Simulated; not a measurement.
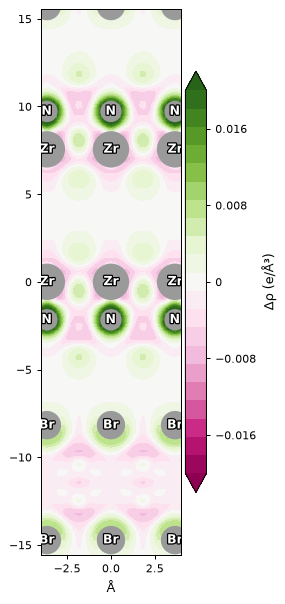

ZrBrN: difference of two self-consistent densities at the same geometry, ρ(r2SCAN) − ρ(PBE), on the (100) plane of the conventional cell. Grey discs cover the cores, where the PAW densities can't be compared. Cores are masked to 1.0 Å (Zr), 0.8 Å (Br) and 0.6 Å (N).

Space group R-3m. The cell comes from a database of computed structures, not from a measurement.

Both runs: unnamed code, scalar-relativistic, plane waves and PAW, same cutoff, k-points and PAW files (made with PBE).

How does the change of level move the electrons?

Answer. Against PBE, and outside the masked cores, the largest gain lies at the edge of the masked core of N, and the largest loss lies at the edge of the masked core of Zr.
- Bader charges are Zr +2.24, Br −0.62 and N −1.62 e with PBE and Zr +2.34, Br −0.65 and N −1.69 e with r2SCAN.
- At this volume the pressure is 1 GPa with PBE and 0 GPa with r2SCAN.
- The gap on the mesh is 1.53 eV with PBE and 1.81 eV with r2SCAN.

Run times: 110 s (r2SCAN) and 88 s (base cell), on 2 threads of Arm Neoverse N1, with other jobs on the host.
